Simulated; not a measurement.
**Nudged elastic band, with input and output: LiAl8As8 (part 3 of 3)**

The same run, continued: LiAl8As8 (defect cell, 17 atoms in the cell); DFT PBEsol, scalar-relativistic, plane waves, PAW, no spin polarisation; cutoff 420 eV, 2×2×2 k-mesh, Gaussian smearing of 0.02 eV. The structure derives from a Materials Project entry. It belongs to a series of runs on one base structure; here: climbing-image band for the jump of Li by 4.01 A.

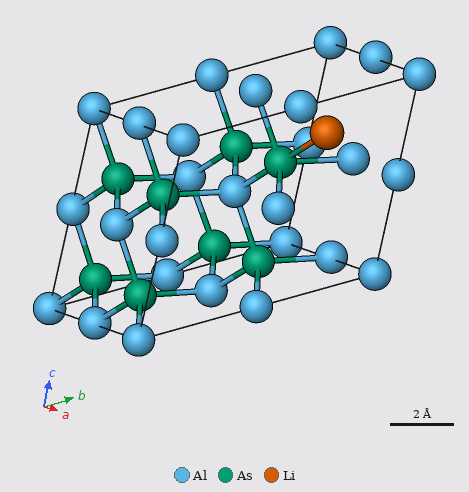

*The structure as given in the input (ball-and-stick view of the cell of the calculation, seen slightly off an axis).*

The last band as extended XYZ (Å, eV, eV/Å)
```
17
Lattice="0.0000 5.6758 -5.6758 5.6758 5.6758 0.0000 5.6758 0.0000 -5.6758" Properties=species:S:1:pos:R:3:forces:R:3 image=0 energy=-42909.56112
Al    2.8457    2.8458   -5.6363    0.0002   0.0001  -0.0001
Al    5.6840    5.6837   -5.6836   -0.0002  -0.0001   0.0002
Al    2.8455    0.0549   -2.8453    0.0002   0.0000   0.0001
Al    5.6366    2.8456   -2.8457    0.0000   0.0000   0.0001
Al    0.0550    2.8455   -2.8454   -0.0001   0.0001   0.0001
Al    2.8457    5.6364   -2.8458    0.0001   0.0000   0.0001
Al    0.0071    0.0074   -0.0075    0.0008   0.0004   0.0000
Al    2.8455    2.8453   -0.0548    0.0002   0.0001   0.0000
As    1.4186    1.4186   -1.4186    0.0004   0.0002  -0.0002
As    4.2720    4.2720   -1.4191   -0.0001   0.0000  -0.0001
As    1.4188    4.2722   -4.2722    0.0002   0.0000  -0.0001
As    4.2736    7.0935   -4.2734   -0.0002   0.0000   0.0000
As    4.2721    1.4190   -4.2720    0.0000   0.0001   0.0000
As    7.0938    4.2734   -4.2734   -0.0001  -0.0002   0.0000
As    4.2737    4.2736   -7.0934   -0.0001  -0.0001  -0.0001
As    7.0940    7.0938   -7.0937   -0.0002  -0.0001  -0.0001
Li    8.5221    8.5217   -8.5215   -0.0011  -0.0005   0.0001
17
Lattice="0.0000 5.6758 -5.6758 5.6758 5.6758 0.0000 5.6758 0.0000 -5.6758" Properties=species:S:1:pos:R:3:forces:R:3 image=1 energy=-42909.24283
Al    2.8846    2.8564   -5.6765    0.0212   0.0240   0.0022
Al    5.7795    5.7514   -5.7793    0.0212   0.0199  -0.0212
Al    2.7936    0.0882   -2.7935    0.0445  -0.0127  -0.0445
Al    5.6766    2.8564   -2.8845   -0.0022   0.0240  -0.0212
Al    0.1184    2.7671   -2.7941   -0.0155   0.0416  -0.0448
Al    2.8845    5.6503   -2.8844    0.0257  -0.0017  -0.0257
Al   -0.1074   -0.1344    0.1075    0.0418   0.0415  -0.0417
Al    2.7942    2.7671   -0.1183    0.0448   0.0416   0.0155
As    1.3107    1.2830   -1.3106    0.0483   0.0474  -0.0483
As    4.2354    4.2083   -1.4458    0.0272   0.0254  -0.0163
As    1.4459    4.2083   -4.2352    0.0163   0.0254  -0.0272
As    4.3223    7.0657   -4.3222    0.0301   0.0018  -0.0301
As    4.2345    1.4171   -4.2344    0.0262   0.0144  -0.0262
As    7.0925    4.2932   -4.3215    0.0093   0.0285  -0.0283
As    4.3216    4.2932   -7.0924    0.0283   0.0285  -0.0093
As    7.1861    7.1588   -7.1860    0.0301   0.0309  -0.0300
Li    8.9036    8.8722   -8.9035   -0.3971  -0.3806   0.3971
17
Lattice="0.0000 5.6758 -5.6758 5.6758 5.6758 0.0000 5.6758 0.0000 -5.6758" Properties=species:S:1:pos:R:3:forces:R:3 image=2 energy=-42908.91293
Al    2.8850    2.8282   -5.7059    0.0002   0.0032   0.0026
Al    5.7823    5.7271   -5.7822    0.0030  -0.0073  -0.0030
Al    2.7739    0.1017   -2.7737    0.0035   0.0073  -0.0035
Al    5.7060    2.8282   -2.8849   -0.0026   0.0032  -0.0002
Al    0.1601    2.7202   -2.7760   -0.0006   0.0003  -0.0030
Al    2.8848    5.6517   -2.8847   -0.0012  -0.0049   0.0012
Al   -0.1211   -0.1764    0.1212    0.0007   0.0036  -0.0007
Al    2.7761    2.7202   -0.1599    0.0030   0.0003   0.0006
As    1.2864    1.2321   -1.2862    0.0054   0.0016  -0.0054
As    4.2349    4.1795   -1.4596    0.0005  -0.0011  -0.0022
As    1.4598    4.1795   -4.2348    0.0022  -0.0011  -0.0005
As    4.3188    7.0580   -4.3186    0.0002   0.0056  -0.0002
As    4.2332    1.4023   -4.2331    0.0001  -0.0018  -0.0001
As    7.1140    4.2618   -4.3185   -0.0082   0.0049  -0.0037
As    4.3186    4.2618   -7.1138    0.0037   0.0049   0.0082
As    7.1826    7.1274   -7.1824    0.0001  -0.0030  -0.0001
Li    9.3544    9.2991   -9.3543   -0.0101  -0.0158   0.0101
17
Lattice="0.0000 5.6758 -5.6758 5.6758 5.6758 0.0000 5.6758 0.0000 -5.6758" Properties=species:S:1:pos:R:3:forces:R:3 image=3 energy=-42909.04153
Al    2.8478    2.7635   -5.7102   -0.0119   0.0102  -0.0149
Al    5.7234    5.6302   -5.7232   -0.0268   0.0094   0.0268
Al    2.7932    0.0189   -2.7931   -0.0393  -0.0167   0.0392
Al    5.7104    2.7634   -2.8477    0.0148   0.0102   0.0119
Al    0.0847    2.7096   -2.7995    0.0277  -0.0150   0.0526
Al    2.8533    5.6073   -2.8531    0.0096   0.0278  -0.0096
Al    0.0047   -0.0698   -0.0046    0.0502   0.0192  -0.0502
Al    2.7996    2.7095   -0.0846   -0.0526  -0.0150  -0.0276
As    1.3819    1.3075   -1.3818    0.0074   0.0283  -0.0073
As    4.2629    4.1710   -1.4292   -0.0046  -0.0041   0.0209
As    1.4294    4.1710   -4.2628   -0.0209  -0.0041   0.0047
As    4.2804    7.0438   -4.2803    0.0026  -0.0477  -0.0026
As    4.2573    1.3576   -4.2571   -0.0039  -0.0370   0.0039
As    7.1317    4.1974   -4.2762    0.0141  -0.0018   0.0021
As    4.2764    4.1974   -7.1316   -0.0020  -0.0018  -0.0140
As    7.1293    7.0294   -7.1292    0.0001   0.0231  -0.0001
Li    9.8564    9.7947   -9.8563    0.0356   0.0150  -0.0356
17
Lattice="0.0000 5.6758 -5.6758 5.6758 5.6758 0.0000 5.6758 0.0000 -5.6758" Properties=species:S:1:pos:R:3:forces:R:3 image=4 energy=-42908.95202
Al    2.8255    2.8055   -5.6491    0.0051  -0.0119  -0.0159
Al    5.6492    5.6437   -5.6490    0.0178  -0.0029  -0.0178
Al    2.9691   -0.1883   -2.9690   -0.0056   0.0216   0.0056
Al    5.6492    2.8055   -2.8254    0.0159  -0.0119  -0.0051
Al    0.0959    2.7071   -2.7200    0.0070   0.0054  -0.0143
Al    2.7605    5.7155   -2.7604    0.0220  -0.0151  -0.0220
Al    0.1119    0.0876   -0.1117   -0.0104  -0.0280   0.0104
Al    2.7201    2.7071   -0.0957    0.0143   0.0054  -0.0070
As    1.5865    1.2352   -1.5863   -0.0213   0.0113   0.0213
As    4.2298    4.2511   -1.4145    0.0170  -0.0180   0.0031
As    1.4147    4.2511   -4.2296   -0.0031  -0.0180  -0.0170
As    4.2248    7.0708   -4.2247    0.0169   0.0024  -0.0169
As    4.3111    1.3704   -4.3109   -0.0024  -0.0047   0.0024
As    7.0767    4.1573   -4.3052    0.0161   0.0036  -0.0030
As    4.3053    4.1573   -7.0766    0.0030   0.0036  -0.0161
As    7.0305    7.1073   -7.0304    0.0239  -0.0163  -0.0239
Li   10.3350    9.5179  -10.3349   -0.1162   0.0735   0.1162
17
Lattice="0.0000 5.6758 -5.6758 5.6758 5.6758 0.0000 5.6758 0.0000 -5.6758" Properties=species:S:1:pos:R:3:forces:R:3 image=5 energy=-42909.11454
Al    2.8520    2.8429   -5.6484   -0.0017   0.0244   0.0185
Al    5.6489    5.6472   -5.6487   -0.0195   0.0026   0.0195
Al    2.9692   -0.1516   -2.9691   -0.0190   0.0266   0.0190
Al    5.6485    2.8429   -2.8519   -0.0185   0.0244   0.0017
Al    0.0709    2.7599   -2.7314   -0.0357   0.0367   0.0106
Al    2.7541    5.7509   -2.7540   -0.0250   0.0246   0.0250
Al    0.0763    0.0984   -0.0761   -0.0432   0.0052   0.0432
Al    2.7316    2.7599   -0.0708   -0.0106   0.0367   0.0357
As    1.5595    1.2764   -1.5594   -0.0366   0.0280   0.0366
As    4.2157    4.2899   -1.4451   -0.0277   0.0273   0.0009
As    1.4453    4.2899   -4.2156   -0.0009   0.0273   0.0277
As    4.2139    7.0637   -4.2138   -0.0254  -0.0022   0.0254
As    4.3011    1.4056   -4.3010   -0.0247   0.0235   0.0247
As    7.0828    4.1969   -4.2986   -0.0150   0.0264   0.0236
As    4.2987    4.1969   -7.0827   -0.0236   0.0264   0.0150
As    7.0224    7.1488   -7.0223   -0.0256   0.0309   0.0256
Li   10.8776    8.9836  -10.8775    0.3527  -0.3689  -0.3527
17
Lattice="0.0000 5.6758 -5.6758 5.6758 5.6758 0.0000 5.6758 0.0000 -5.6758" Properties=species:S:1:pos:R:3:forces:R:3 image=6 energy=-42909.56112
Al    2.8929    2.8455   -5.6833   -0.0001   0.0001   0.0001
Al    5.6836    5.6364   -5.6837    0.0001   0.0000   0.0001
Al    2.8450    0.0074   -2.8454    0.0008   0.0004   0.0000
Al    5.6834    2.8453   -2.8927    0.0002   0.0001   0.0000
Al    0.0078    2.8458   -2.7984    0.0002   0.0001  -0.0001
Al    2.8461    5.6837   -2.8457   -0.0002  -0.0001   0.0002
Al    0.0076    0.0549   -0.0074    0.0002   0.0000   0.0001
Al    2.7987    2.8456   -0.0078    0.0000   0.0000   0.0001
As    1.4342    1.4190   -1.4341    0.0000   0.0001   0.0000
As    4.2559    4.2734   -1.4355   -0.0001  -0.0002   0.0000
As    1.4358    4.2736   -4.2555   -0.0001  -0.0001  -0.0001
As    4.2561    7.0938   -4.2558   -0.0002  -0.0001  -0.0001
As    4.2565    1.4186   -4.2565    0.0004   0.0002  -0.0002
As    7.1099    4.2720   -4.2570   -0.0001   0.0000  -0.0001
As    4.2567    4.2722   -7.1101    0.0002   0.0000  -0.0001
As    7.1115    7.0935   -7.1113   -0.0002   0.0000   0.0000
Li   11.3600    8.5217  -11.3594   -0.0011  -0.0005   0.0001
```

This output came from the following input.

Input
```yaml
crystal:
  lattice:
    - [0.0, 5.675801601, -5.675801601]
    - [5.675801601, 5.675801601, 0.0]
    - [5.675801601, 0.0, -5.675801601]
  atoms:
    - { symbol: Al, position: [0.496522381, 0.0048645982, 0.4965107061] }
    - { symbol: Al, position: [0.5006621348, 0.5007298714, 0.5007094033] }
    - { symbol: Al, position: [0.0048126494, 0.0048542124, 0.4964917702] }
    - { symbol: Al, position: [0.0048191944, 0.4965395709, 0.4965472666] }
    - { symbol: Al, position: [0.4964887731, 0.0048485348, 0.0048345901] }
    - { symbol: Al, position: [0.4965362111, 0.4965172583, 0.0048489971] }
    - { symbol: Al, position: [0.0006862757, 0.0006102666, 0.0006410976] }
    - { symbol: Al, position: [0.0048114785, 0.4964965968, 0.0048398679] }
    - { symbol: As, position: [0.1249695079, 0.1249725062, 0.1249689787] }
    - { symbol: As, position: [0.1250055045, 0.6276560817, 0.125015556] }
    - { symbol: As, position: [0.6277173335, 0.1249902002, 0.124984444] }
    - { symbol: As, position: [0.6248743288, 0.6249082723, 0.128049467] }
    - { symbol: As, position: [0.1249944955, 0.1250097998, 0.6276798881] }
    - { symbol: As, position: [0.1280031056, 0.6249210262, 0.6249060575] }
    - { symbol: As, position: [0.6248705443, 0.1280727405, 0.6248890397] }
    - { symbol: As, position: [0.624893133, 0.6249385368, 0.6249215752] }
    - { symbol: Li, position: [0.7506470266, 0.7507673466, 0.7507206042] }
basis:
  ecutwfc: 420
  xc_grid: 2
kpoints:
  mp_grid: { grid: [2, 2, 2], shift: [0.0, 0.0, 0.0] }
hamiltonian:
  xc: pbesol
scf:
  occupations: { method: gaussian, width: 0.02 }
output:
  forces: true
neb:
  images: 5
  f_tol: 0.05
  max_iterations: 70
  order_check: false
  final_atoms:
    - { symbol: Al, position: [0.4964887731, 0.0048485348, 0.5048345901] }
    - { symbol: Al, position: [0.4965362111, 0.4965172583, 0.5048489971] }
    - { symbol: Al, position: [0.0006862757, 0.0006102666, 0.5006410976] }
    - { symbol: Al, position: [0.0048114785, 0.4964965968, 0.5048398679] }
    - { symbol: Al, position: [0.496522381, 0.0048645982, -0.0034892939] }
    - { symbol: Al, position: [0.5006621348, 0.5007298714, 0.0007094033] }
    - { symbol: Al, position: [0.0048126494, 0.0048542124, -0.0035082298] }
    - { symbol: Al, position: [0.0048191944, 0.4965395709, -0.0034527334] }
    - { symbol: As, position: [0.1249944955, 0.1250097998, 0.1276798881] }
    - { symbol: As, position: [0.1280031056, 0.6249210262, 0.1249060575] }
    - { symbol: As, position: [0.6248705443, 0.1280727405, 0.1248890397] }
    - { symbol: As, position: [0.624893133, 0.6249385368, 0.1249215752] }
    - { symbol: As, position: [0.1249695079, 0.1249725062, 0.6249689787] }
    - { symbol: As, position: [0.1250055045, 0.6276560817, 0.625015556] }
    - { symbol: As, position: [0.6277173335, 0.1249902002, 0.624984444] }
    - { symbol: As, position: [0.6248743288, 0.6249082723, 0.628049467] }
    - { symbol: Li, position: [0.7506470266, 0.7507673466, 1.2507206042] }
```

Launched with:
```bash
dft run input.yaml --threads 4 --pin off --max-ram 8192MiB --backend cpu --events-out ev --progress --plain --runs-dir out
```

Summary

| quantity | value |
| --- | --- |
| outcome | converged |
| highest image above the start | 0.648 eV |
| highest image above the end | 0.648 eV |
| electrons treated | 147 |
| hardware | 4 threads of AMD EPYC (Zen 5), 16 GiB of memory available, shared host |
| wall time | 1.7 min (CPU time 4.4 min) |
| peak memory | 2.1 GiB |

The order of the saddle point was not checked.
